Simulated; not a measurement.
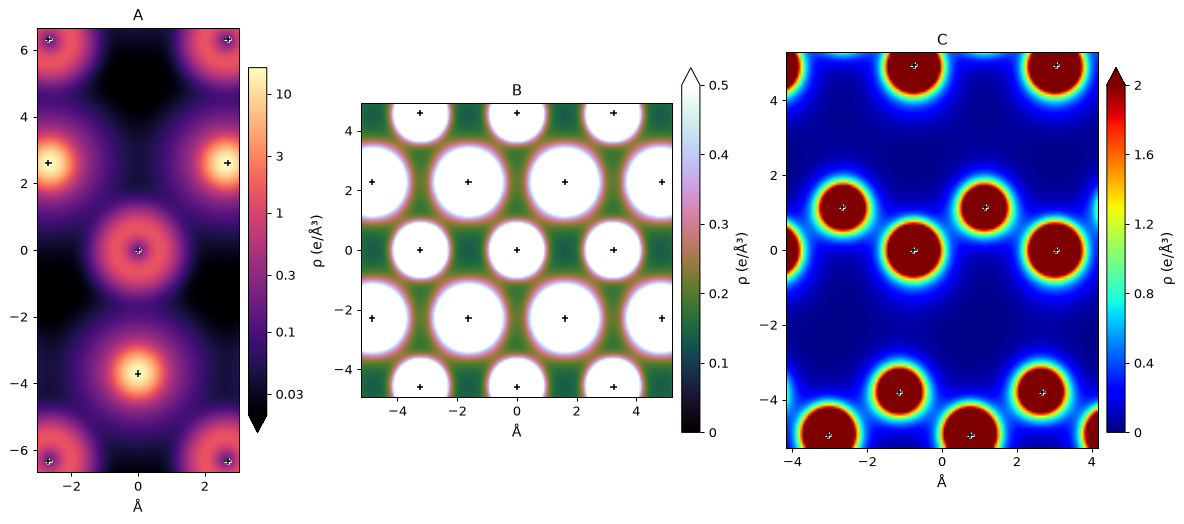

The valence pseudo-density of 3 systems, each on a plane through atoms (crosses mark nuclei in the plane).

Level of theory: DFT r2SCAN, scalar-relativistic, plane waves, PAW.

System 1: TiAu, the (101) plane of the conventional cell. Space group Pm-3m; computed without spin polarisation.

```
Ti Au
1.0
     3.24186    0.00000    0.00000
     0.00000    3.24186    0.00000
     0.00000    0.00000    3.24186
Ti Au
1 1
Direct
  0.50000 0.50000 0.50000
  0.00000 0.00000 0.00000
```

System 2: SnO, the (010) plane of the conventional cell. Space group P2₁/m; not relaxed (largest force 0.6 eV/Å).

```
CELL_PARAMETERS angstrom
2.69244 -2.69253 0.00000
2.69244 2.69253 0.00000
-1.07698 1.07701 9.87555
ATOMIC_POSITIONS crystal
Sn 0.69639 0.75007 0.36617
Sn 0.89654 0.74993 0.86617
Sn 0.30361 0.24993 0.63383
Sn 0.10346 0.25007 0.13383
O 0.85010 0.24990 0.75000
O 0.64990 0.25010 0.25000
O 0.35010 0.74990 0.75000
O 0.14990 0.75010 0.25000
```

System 3: BaSn, the (001) plane of the conventional cell. Space group Cmcm.

Which map belongs to which system?

Answer. Panel A is system 3, BaSn: the plane holds Ba and Sn. Panel B is system 1, TiAu: the plane holds Ti and Au. Ti–Au (2.81 Å): ρ is about 0.28 e/Å³ halfway, with its minimum of 0.24 e/Å³ about 1.2 Å from Ti. Panel C is system 2, SnO: the plane holds Sn and O. Sn–O (2.22 Å): ρ is about 0.46 e/Å³ halfway.

Wall times: r2SCAN single point (8 atoms), 27 s on 2 threads; r2SCAN cell relaxation (2 runs, 2 to 4 atoms), 18 s to 5.3 min each on one thread. They ran on various AMD EPYC, Arm Neoverse and Intel Xeon processors. Launch command of the longest: `dft run input.yaml --threads 1 --pin off --max-ram 2560MiB --backend cpu --events-out ev --progress --plain --runs-dir out`. Each time covers all that its run computed. The hosts were shared, and the program was a development build.
